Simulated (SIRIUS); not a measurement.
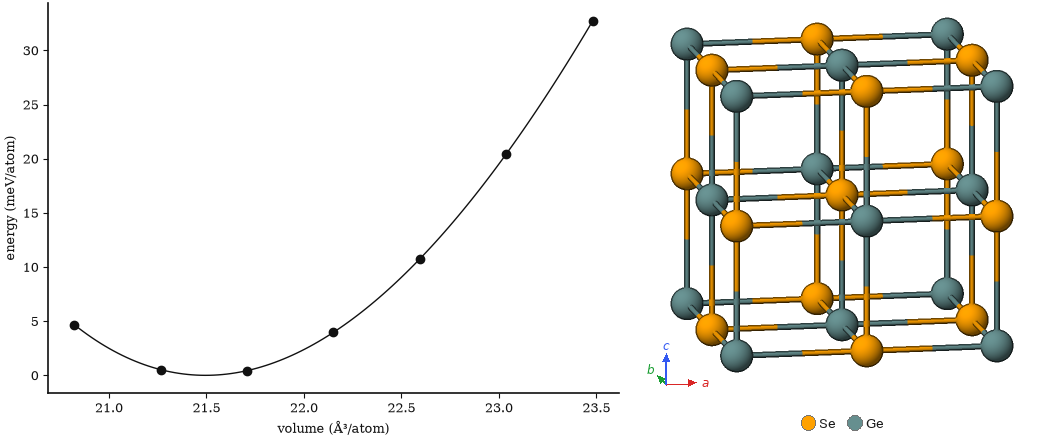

The plot gives the computed energy against volume for GeSe, space group Fm-3m (No. 225). The conventional cell is drawn beside the plot.

Structure:
```xyz
2
Lattice="0.0000 2.8085 2.8085 2.8085 0.0000 2.8085 2.8085 2.8085 0.0000" Properties=species:S:1:pos:R:3 pbc="T T T"
Se    2.8085    2.8085    2.8085
Ge    0.0000    0.0000    0.0000
```

Computed with SIRIUS 7.10.0: plane-wave DFT, no spin polarisation; energies at scaled volumes of the given cell, shape and fractions fixed, counted from the fit's minimum, third-order Birch-Murnaghan fit. Level: PBEsol.

k mesh 8×8×8; occupations Fermi–Dirac; smearing width 0.05 eV; potentials dojo sr pbesol 0.4.1 standard; wave cutoff 1177 eV; density cutoff 4707 eV.

From this curve and the settings, what does the calculation give for the pressure at the same points?

The pressure falls from 2.28 GPa at volume 20.82 Å³/atom to −4.88 GPa at 23.48 Å³/atom, and changes sign near 21.50 Å³/atom.

| volume (Å³/atom) | pressure (GPa) |
| --- | --- |
| 20.82 | 2.28 |
| 21.27 | 0.73 |
| 21.71 | −0.66 |
| 22.15 | −1.90 |
| 22.59 | −3.01 |
| 23.04 | −4.00 |
| 23.48 | −4.88 |

Run time: the PBEsol equation of state behind this (2 atoms in its input) took 5.2 min of wall time on one thread of Arm Neoverse V2. The host was shared, so the time is rough.
